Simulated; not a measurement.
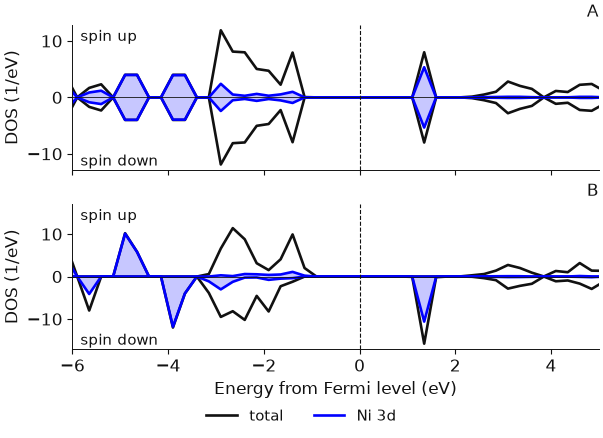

Spin-resolved densities of states of K₂NiO₂, space group I4/mmm (No. 139), 10 atoms in the cell, in two magnetic states on the same cell (spin down negative; each from its own Fermi level). Computed with an electronic-structure code: DFT with PBE, PAW plane waves, Ueff = 5.39 eV on Ni d, spin-polarised, 3×6×6 k mesh, Fermi-Dirac smearing of 0.055 eV.

Which panel is which state: ferromagnetic and antiferromagnetic?

Answer. A is antiferromagnetic (net moment 0.0 μB, local moments 4.4 μB in all, gap 2.57 eV); B is ferromagnetic (net moment 4.0 μB, local moments 4.4 μB in all, gap 2.39 eV). Unequal spin channels mark a net moment; equal ones mean that moments cancel or are absent.

Which of these states is lowest in energy?

Answer. The two lowest lie within 1 meV an atom, the antiferromagnetic one lower, which is too close to call at this level.

The atoms aren't at rest in this cell (largest force 0.8 eV/Å), so the relaxed material can differ.

Of two timed runs behind this (inputs of 10 atoms), the shorter took 2.8 min of wall time and the longer 3.3 min, on 2 threads (processor not recorded). The program was a development build.
